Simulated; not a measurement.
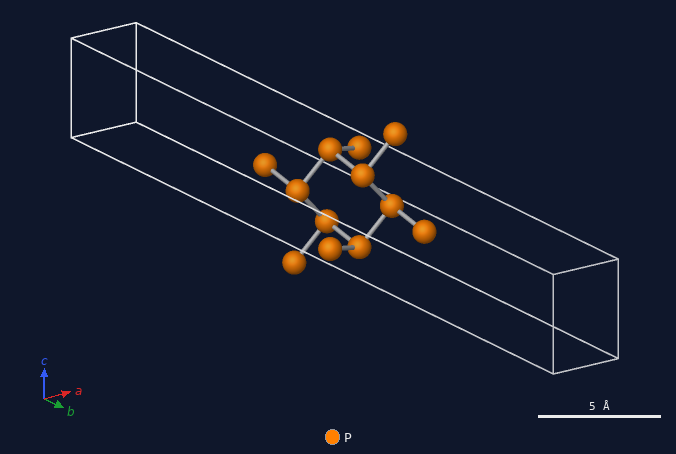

The crystal in a ball-and-stick representation, seen from a general direction. Atoms at the boundary of the simulation cell (the box) are drawn once for each face, edge or corner they touch. Bonds that leave the box are completed with the atoms at their other ends. Cell: a = 3.272 Å, b = 34.880 Å, c = 4.369 Å, α = 90.00°, β = 90.00°, γ = 90.00°.

Summary of the structure:

The element is phosphorus. The cell holds four atoms. About every P there are three P in a trigonal pyramidal arrangement at about 2.2 Å. The contacts within bonding distance build P layers parallel to (010).

Origin of the cell: a structure listed in the Materials Project. Atoms and cell were optimised with DFT LDA, scalar-relativistic, plane waves, PAW.

Run time: the LDA cell relaxation behind this (4 atoms in its input) took 79 s (wall time) on one thread (processor not recorded). The program was a development build.
